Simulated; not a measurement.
## Single-point calculation, with input and output: InSi₁₅O₃₂ (part 2 of 2)

Continued. System: InSi₁₅O₃₂ (defect cell, 48 atoms in the cell). Method: DFT PBE, scalar-relativistic, plane waves, PAW, spin-polarised; cutoff 420 eV, 2×2×2 k-mesh, Gaussian smearing of 0.05 eV, collinear spins. The structure derives from an entry of the Crystallography Open Database.

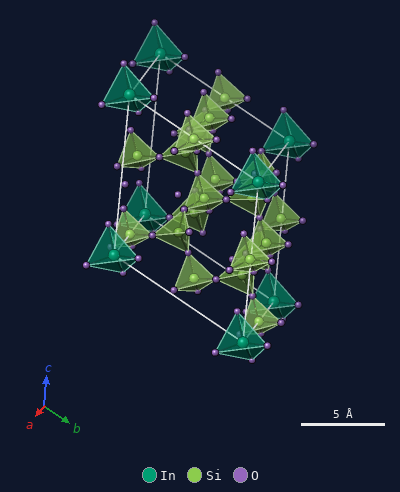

Fig. 1: The structure as given in the input (polyhedral view of the cell of the calculation, seen slightly off an axis; polyhedra are completed across the faces of the cell). An atom can appear more than once, as a periodic image.

Output, continued:
```
--- Forces (eV/Å), atoms counted from 1 ---
  atom   1  In    -0.00469483    -0.00584660     0.00073516
  atom   2  Si     0.00353534     0.00030096    -0.00528927
  atom   3  Si     0.00147601    -0.00775799     0.00788527
  atom   4  Si    -0.00236318     0.00308608    -0.00276806
  atom   5  Si    -0.00491810     0.01132909     0.01347107
  atom   6  Si    -0.00214810    -0.00007541    -0.00132146
  atom   7  Si    -0.00016729     0.00013730    -0.00004868
  atom   8  Si    -0.00959241    -0.00025564    -0.00729781
  atom   9  Si     0.00870515     0.01611507     0.00207578
  atom  10  Si    -0.00644589    -0.01187555    -0.00716856
  atom  11  Si     0.00997030     0.00987341    -0.00285218
  atom  12  Si     0.01342007    -0.00590985     0.00571674
  atom  13  Si     0.01209795    -0.00834027    -0.00232635
  atom  14  Si    -0.00689517    -0.01447456     0.00434845
  atom  15  Si    -0.00555821     0.00510388     0.00825954
  atom  16  Si    -0.01441772     0.00881836    -0.00735121
  atom  17  O      0.00086044    -0.00607238     0.00201468
  atom  18  O      0.00221265     0.00308999     0.00137414
  atom  19  O      0.00247616    -0.00638803    -0.00036220
  atom  20  O     -0.00147117     0.00029754    -0.00329988
  atom  21  O     -0.00322618    -0.00192683    -0.00157371
  atom  22  O      0.00037362     0.00800729    -0.00084562
  atom  23  O      0.00158849     0.00136879    -0.00240807
  atom  24  O     -0.00089914     0.00076618     0.00908635
  atom  25  O      0.00300098     0.00063247    -0.00332807
  atom  26  O      0.00021256     0.00294538     0.00374271
  atom  27  O     -0.00083077    -0.00148902    -0.00048148
  atom  28  O     -0.00524430    -0.00138044     0.00066037
  atom  29  O     -0.00476890    -0.00300049    -0.00129364
  atom  30  O     -0.00161738     0.00400814     0.00039256
  atom  31  O      0.00196410    -0.00415696    -0.00103276
  atom  32  O      0.00763513     0.00117298     0.00205351
  atom  33  O      0.00240143    -0.00749317    -0.00226778
  atom  34  O      0.00131589     0.00304257    -0.00105859
  atom  35  O     -0.00305826    -0.00098292     0.00220235
  atom  36  O     -0.00265524    -0.00169508    -0.00202327
  atom  37  O     -0.00024021     0.00245845     0.00467295
  atom  38  O     -0.00091985     0.00554429    -0.00410231
  atom  39  O      0.00172825    -0.00055377    -0.00376453
  atom  40  O      0.00414470     0.00278546    -0.00166535
  atom  41  O      0.00312028    -0.00718229     0.00233653
  atom  42  O     -0.00308471     0.00222030     0.00216556
  atom  43  O     -0.00070478    -0.00223154     0.00425607
  atom  44  O     -0.00255376     0.00160388    -0.00191564
  atom  45  O     -0.00668265     0.00090697    -0.00001514
  atom  46  O      0.00511446     0.00153199    -0.00951792
  atom  47  O      0.00245770     0.00186388    -0.00004696
  atom  48  O      0.00534924     0.00008068    -0.00002809
  max |Σ_I F_I| component: 4.78e-6 eV/Å
--- Band table (eV; the first three rows and the last of 16) ---
  k-point 0 ↑: bands = ["-17.6378", "-17.2385", "-17.1930", "-17.1928", "-17.0629", "-16.7820", "-16.7210", "-16.7150", "-16.6888", "-16.6884", "-16.3997", "-16.1853", "-16.1836", "-16.1833", "-15.6666", "-15.6568", "-15.6497", "-15.6494", "-15.6068", "-15.6061", "-15.6052", "-15.5926", "-15.5921", "-15.5855", "-15.5736", "-15.5734", "-15.5626", "-15.5621", "-15.1885", "-15.0894", "-15.0880", "-15.0874", "-10.0958", "-10.0476", "-9.9505", "-9.9452", "-9.9451", "-7.2008", "-6.4631", "-6.3180",
      "-6.3177", "-5.9639", "-5.5013", "-5.3725", "-5.3627", "-5.3624", "-5.1357", "-4.6780", "-4.2227", "-4.2100", "-4.2099", "-3.7748", "-3.7747", "-3.6838", "-3.5410", "-3.4803", "-3.4352", "-3.4350", "-3.3884", "-3.2950", "-3.2948", "-3.2444", "-3.1689", "-3.1686", "-3.1132", "-2.9566", "-1.9245", "-1.9243", "-1.6877", "-1.3942", "-1.2572", "-1.2521", "-1.2519", "-1.2200", "-1.1798", "-1.1796", "-1.1683", "-1.0585", "-0.9274", "-0.8967",
      "-0.8784", "-0.8001", "-0.7998", "-0.5742", "-0.5736", "-0.5708", "-0.5607", "-0.5478", "-0.5134", "-0.4492", "-0.4490", "-0.3037", "-0.3034", "-0.2727", "-0.1934", "-0.1744", "-0.0872", "-0.0760", "0.0393", "0.0396", "0.1465", "0.2107", "0.2108", "0.2128", "0.3141", "0.3154", "0.3407", "0.3410", "0.4800", "0.6422", "0.6794", "0.6796", "0.8350", "0.8516", "0.8518", "0.8837", "0.9116", "1.0195", "1.0661", "1.0663",
      "1.1273", "1.1276", "1.1496", "1.1603", "1.1962", "1.2679", "1.2681", "1.3504", "1.3506", "1.3976", "1.4353", "1.4356", "1.4435", "6.6964", "8.2105", "9.7037", "9.7040", "9.7052", "9.9878", "10.2163", "10.2921", "10.3089", "10.3093", "10.5954", "10.6049", "10.6799", "10.8398", "10.8399", "10.9008", "10.9014", "11.0048", "11.2609", "11.3663", "11.3667", "11.5013", "11.5019", "11.5110", "11.5403", "11.6378", "11.6666",
      "11.6670", "11.7126", "11.7313", "12.2386", "12.3197", "12.4547", "12.4547", "12.5378", "12.6226", "12.6231", "12.6310", "12.6594", "12.7741", "12.7745", "12.9005", "13.0434", "13.0436", "13.1164", "13.1457", "13.1462", "13.3122"]
  k-point 1 ↑: bands = ["-17.4156", "-17.3947", "-17.2483", "-17.1971", "-17.1969", "-17.0111", "-16.7169", "-16.6881", "-16.6876", "-16.4180", "-16.2122", "-16.1658", "-16.1657", "-15.9898", "-15.9427", "-15.6756", "-15.6561", "-15.6492", "-15.6489", "-15.6204", "-15.6201", "-15.6057", "-15.5961", "-15.5874", "-15.5871", "-15.5856", "-15.5521", "-15.5517", "-15.1496", "-15.1092", "-15.0866", "-15.0863", "-10.0980", "-10.0470", "-9.9563", "-9.9479", "-9.9478", "-6.6749", "-6.6408", "-6.2967",
      "-6.2749", "-6.2747", "-5.8917", "-5.4807", "-5.3346", "-5.3343", "-4.8382", "-4.3393", "-4.3390", "-4.2795", "-4.0777", "-3.9448", "-3.7623", "-3.6326", "-3.6320", "-3.5887", "-3.5474", "-3.5472", "-3.3255", "-3.3252", "-3.2420", "-3.1673", "-3.1671", "-3.1193", "-3.1102", "-3.0149", "-1.9769", "-1.9769", "-1.9065", "-1.3809", "-1.3660", "-1.3658", "-1.3167", "-1.1552", "-1.1421", "-1.1420", "-0.9545", "-0.8709", "-0.8520", "-0.8344",
      "-0.8046", "-0.8045", "-0.7478", "-0.6625", "-0.5328", "-0.5185", "-0.5118", "-0.4602", "-0.4215", "-0.4213", "-0.2952", "-0.2951", "-0.2811", "-0.2404", "-0.1963", "-0.1510", "-0.1508", "-0.0217", "-0.0216", "0.0986", "0.1215", "0.1216", "0.1715", "0.2277", "0.4223", "0.4786", "0.5154", "0.5602", "0.5614", "0.5616", "0.6121", "0.6124", "0.6994", "0.7245", "0.7848", "0.7851", "0.9242", "0.9310", "0.9320", "0.9660",
      "1.0812", "1.1440", "1.1445", "1.1537", "1.2320", "1.2653", "1.2658", "1.2943", "1.2949", "1.3356", "1.3793", "1.4063", "1.4065", "7.1145", "8.4503", "8.9348", "9.3885", "9.3888", "9.5307", "10.1878", "10.3818", "10.5875", "10.5915", "10.5916", "10.7883", "10.8334", "10.8339", "10.8445", "11.0360", "11.1779", "11.1784", "11.3361", "11.4034", "11.4035", "11.5271", "11.5348", "11.5354", "11.5759", "11.7398", "11.7403",
      "11.7860", "11.8234", "11.9955", "12.0972", "12.1001", "12.1002", "12.3078", "12.3079", "12.3478", "12.3613", "12.5973", "12.6916", "12.6917", "12.7146", "12.8350", "12.9012", "12.9015", "13.0055", "13.2172", "13.2829", "13.4325"]
  k-point 2 ↑: bands = ["-17.4950", "-17.4207", "-17.1056", "-17.0893", "-17.0795", "-17.0641", "-17.0464", "-16.6970", "-16.3990", "-16.3695", "-16.3490", "-16.2956", "-16.2858", "-15.9279", "-15.8209", "-15.6699", "-15.6538", "-15.6414", "-15.6357", "-15.6299", "-15.6195", "-15.6065", "-15.5932", "-15.5908", "-15.5836", "-15.5775", "-15.5707", "-15.5580", "-15.1550", "-15.1117", "-15.0883", "-15.0845", "-10.0961", "-10.0473", "-9.9540", "-9.9471", "-9.9465", "-6.9178", "-6.7054", "-6.1870",
      "-6.1665", "-6.0027", "-5.9019", "-5.8841", "-5.2448", "-4.8076", "-4.7325", "-4.6478", "-4.6244", "-4.4628", "-4.0539", "-3.8955", "-3.7295", "-3.6823", "-3.5351", "-3.4269", "-3.4216", "-3.4026", "-3.3727", "-3.3433", "-3.2910", "-3.2410", "-3.1870", "-3.1532", "-3.1430", "-2.9573", "-2.0051", "-1.9396", "-1.7571", "-1.3735", "-1.3014", "-1.2684", "-1.2409", "-1.2263", "-1.1778", "-1.1226", "-1.0785", "-1.0227", "-1.0038", "-0.8752",
      "-0.8419", "-0.7333", "-0.6986", "-0.6756", "-0.6422", "-0.5628", "-0.5259", "-0.5044", "-0.4794", "-0.4529", "-0.4509", "-0.3682", "-0.3094", "-0.2121", "-0.1469", "-0.1092", "-0.0714", "0.0498", "0.0639", "0.0830", "0.1276", "0.1869", "0.2443", "0.2930", "0.3256", "0.3521", "0.4342", "0.4629", "0.4982", "0.5365", "0.5974", "0.6238", "0.6777", "0.7044", "0.8097", "0.8322", "0.8939", "1.0296", "1.0754", "1.0977",
      "1.1243", "1.1461", "1.1552", "1.1875", "1.2136", "1.2418", "1.2791", "1.2906", "1.2975", "1.3765", "1.4021", "1.4264", "1.4389", "7.0337", "8.2973", "8.9467", "9.7151", "9.8531", "9.8939", "9.9410", "10.0390", "10.4150", "10.5918", "10.6111", "10.6851", "10.7987", "10.8279", "10.9525", "11.0173", "11.1076", "11.1392", "11.1908", "11.2638", "11.2748", "11.3863", "11.4426", "11.5136", "11.5506", "11.5719", "11.6165",
      "11.6676", "11.8310", "11.8433", "11.9527", "12.1412", "12.3140", "12.3947", "12.4967", "12.5152", "12.6144", "12.6768", "12.7555", "12.7889", "12.8722", "12.9290", "12.9812", "13.0494", "13.1828", "13.2899", "13.3963", "13.4489"]
  k-point 7 ↓: bands = ["-17.4015", "-17.3581", "-17.2222", "-17.1954", "-17.1904", "-16.9713", "-16.7454", "-16.6757", "-16.6754", "-16.3819", "-16.1726", "-16.1367", "-16.1215", "-15.9920", "-15.8731", "-15.6421", "-15.6349", "-15.6293", "-15.6233", "-15.6221", "-15.6147", "-15.5966", "-15.5895", "-15.5832", "-15.5758", "-15.5584", "-15.5551", "-15.5447", "-14.9263", "-14.9087", "-14.8948", "-14.8745", "-10.0925", "-10.0397", "-9.9306", "-9.9256", "-9.9092", "-6.7666", "-6.6698", "-6.4126",
      "-6.2841", "-6.1934", "-5.7499", "-5.3835", "-5.2413", "-5.1946", "-4.8091", "-4.4327", "-4.4151", "-4.3766", "-4.2606", "-4.1481", "-3.6137", "-3.5007", "-3.4837", "-3.4019", "-3.3866", "-3.3828", "-3.3730", "-3.3498", "-3.3392", "-3.2115", "-3.2064", "-3.1841", "-3.1384", "-2.8788", "-1.9692", "-1.8510", "-1.6268", "-1.2826", "-1.2736", "-1.2451", "-1.2276", "-1.1816", "-1.1804", "-1.0996", "-1.0613", "-1.0087", "-0.9773", "-0.8797",
      "-0.8754", "-0.8026", "-0.7454", "-0.6503", "-0.6016", "-0.5788", "-0.5316", "-0.5256", "-0.4042", "-0.3573", "-0.3300", "-0.3068", "-0.2961", "-0.2417", "-0.0635", "-0.0395", "-0.0271", "0.1273", "0.1727", "0.2080", "0.2389", "0.2525", "0.2698", "0.2930", "0.3623", "0.3996", "0.4473", "0.4622", "0.5012", "0.5333", "0.5464", "0.6475", "0.6624", "0.7553", "0.8470", "0.9326", "1.0015", "1.1299", "1.1338", "1.1448",
      "1.1765", "1.2098", "1.2134", "1.2442", "1.2488", "1.2711", "1.2863", "1.3368", "1.3714", "1.5781", "1.5966", "1.6727", "1.7872", "7.1963", "8.6908", "8.9469", "9.3265", "9.4073", "9.4886", "10.2892", "10.3678", "10.5531", "10.5992", "10.8405", "10.8741", "10.8881", "10.9322", "10.9939", "11.0462", "11.1042", "11.1641", "11.1688", "11.2243", "11.2421", "11.2620", "11.3200", "11.3231", "11.4017", "11.4661", "11.5257",
      "11.5387", "11.8055", "11.8100", "12.0979", "12.3509", "12.3984", "12.4612", "12.6160", "12.6778", "12.7160", "12.7606", "12.7911", "12.7959", "12.8410", "12.8899", "12.8971", "12.9549", "12.9788", "13.1046", "13.1586", "13.3173"]
--- Löwdin populations: 48 sites ---
  site symbol       q [e]    m [muB]
     0     In     11.6708    -0.0128
     1     Si      2.2077    -0.0011
     2     Si      2.2078    -0.0011
     3     Si      2.1972    -0.0020
     4     Si      2.2077    -0.0011
     5     Si      2.1972    -0.0020
     6     Si      2.2035    -0.0000
     7     Si      2.2078    -0.0011
     8     Si      2.2411    -0.0063
     9     Si      2.1986    -0.0002
    10     Si      2.1989    -0.0002
    11     Si      2.1988    -0.0002
    12     Si      2.2412    -0.0063
    13     Si      2.2413    -0.0062
    14     Si      2.1987    -0.0002
    15     Si      2.2411    -0.0063
    16      O      6.7682     0.0247
    17      O      6.7858     0.0003
    18      O      6.7857     0.0027
    19      O      6.7857     0.0013
    20      O      6.7656     0.0406
    21      O      6.7787     0.0088
    22      O      6.7819     0.0028
    23      O      6.7151     0.1838
    24      O      6.7155     0.1832
    25      O      6.7858     0.0013
    26      O      6.7817     0.0028
    27      O      6.7858     0.0027
    28      O      6.7687     0.0234
    29      O      6.7656     0.0406
    30      O      6.7858     0.0003
    31      O      6.7787     0.0087
    32      O      6.7785     0.0085
    33      O      6.7859     0.0028
    34      O      6.7857     0.0003
    35      O      6.7818     0.0029
    36      O      6.7154     0.1827
    37      O      6.7689     0.0229
    38      O      6.7857     0.0013
    39      O      6.7658     0.0399
    40      O      6.7659     0.0399
    41      O      6.7819     0.0029
    42      O      6.7856     0.0013
    43      O      6.7857     0.0003
    44      O      6.7786     0.0086
    45      O      6.7152     0.1829
    46      O      6.7859     0.0027
    47      O      6.7684     0.0242
  spilling = 0.013099 (of n_electrons = 265.000000)
--- Bader charges: 48 sites ---
  site symbol  charge [e]  shift [e]    m [muB]
     0     In      1.8828     0.0058     0.0034
     1     Si      3.2838     0.0110     0.0000
     2     Si      3.2836     0.0110     0.0000
     3     Si      3.2932     0.0102    -0.0002
     4     Si      3.2837     0.0110     0.0000
     5     Si      3.2932     0.0102    -0.0002
     6     Si      3.2890     0.0109     0.0000
     7     Si      3.2836     0.0110     0.0000
     8     Si      3.2685     0.0109    -0.0017
     9     Si      3.2917     0.0108     0.0000
    10     Si      3.2913     0.0108     0.0000
    11     Si      3.2914     0.0108     0.0000
    12     Si      3.2684     0.0109    -0.0017
    13     Si      3.2684     0.0109    -0.0017
    14     Si      3.2916     0.0108     0.0000
    15     Si      3.2685     0.0109    -0.0017
    16      O     -1.6234     0.0055     0.0235
    17      O     -1.6441     0.0054     0.0003
    18      O     -1.6447     0.0051     0.0025
    19      O     -1.6423     0.0054     0.0011
    20      O     -1.6166     0.0054     0.0389
    21      O     -1.6384     0.0055     0.0079
    22      O     -1.6419     0.0054     0.0028
    23      O     -1.3307     0.0012     0.1759
    24      O     -1.3311     0.0012     0.1753
    25      O     -1.6423     0.0054     0.0011
    26      O     -1.6417     0.0054     0.0028
    27      O     -1.6447     0.0051     0.0025
    28      O     -1.6244     0.0055     0.0223
    29      O     -1.6167     0.0054     0.0389
    30      O     -1.6441     0.0054     0.0003
    31      O     -1.6384     0.0055     0.0079
    32      O     -1.6384     0.0055     0.0077
    33      O     -1.6449     0.0051     0.0025
    34      O     -1.6441     0.0054     0.0003
    35      O     -1.6418     0.0054     0.0028
    36      O     -1.3309     0.0012     0.1748
    37      O     -1.6247     0.0055     0.0218
    38      O     -1.6423     0.0054     0.0012
    39      O     -1.6171     0.0054     0.0383
    40      O     -1.6171     0.0054     0.0382
    41      O     -1.6420     0.0054     0.0028
    42      O     -1.6422     0.0055     0.0012
    43      O     -1.6441     0.0054     0.0003
    44      O     -1.6383     0.0055     0.0078
    45      O     -1.3308     0.0012     0.1751
    46      O     -1.6449     0.0051     0.0025
    47      O     -1.6237     0.0055     0.0230
  estimated error of the sums over rays = 5.7e-4 e
```

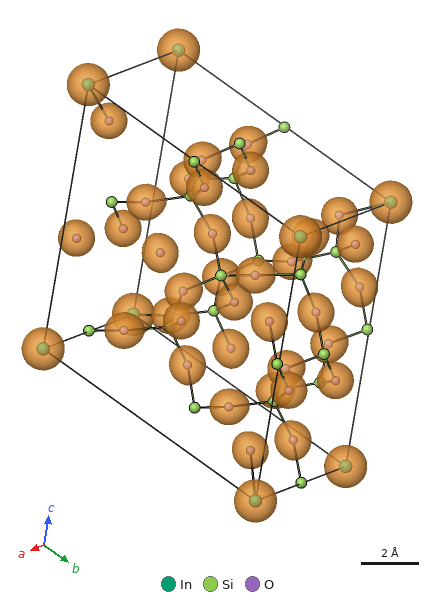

Fig. 2: Isosurface of the valence electron density at 1.5 e/Å³ (orange), seen slightly off an axis. Sticks mark near contacts. The outline is the calculation cell. At this value the density breaks into separate islands; it holds about 50 % of the electrons treated as valence (semicore included). It is pinched off along the Si–O (1.62 Å) and In–O (2.03 Å) contacts. On the grid the lowest density along these lines, outside the cores, is 1 e/Å³ (Si–O, 1.62 Å) and 0.68 e/Å³ (In–O, 2.03 Å). In a PAW calculation such maps are meaningful between the atoms, not at the nuclei.

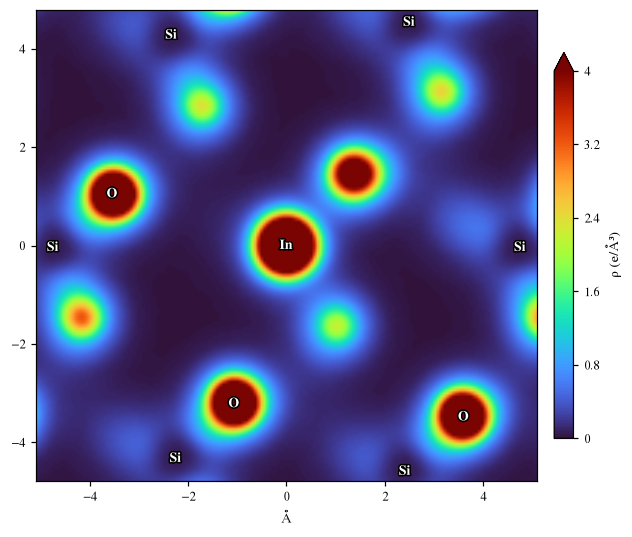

Fig. 3: Valence charge density (pseudo) on the (101̄) plane of the calculation cell. Atoms in the plane: In, Si and O. Si–O (1.63 Å): ρ at the midpoint is about 1.2 e/Å³. Away from the nuclei the density in this plane falls to 0.003 e/Å³ at its lowest.

The run behind this (48 atoms in its input) needed 4 min of wall time on 4 threads of Arm Neoverse V1, with a peak memory of 3.4 GiB. Launch command: `dft run input.yaml --threads 4 --pin off --max-ram 10240MiB --backend cpu --events-out ev --progress --plain --runs-dir out`. The host was shared, and the program was a development build.
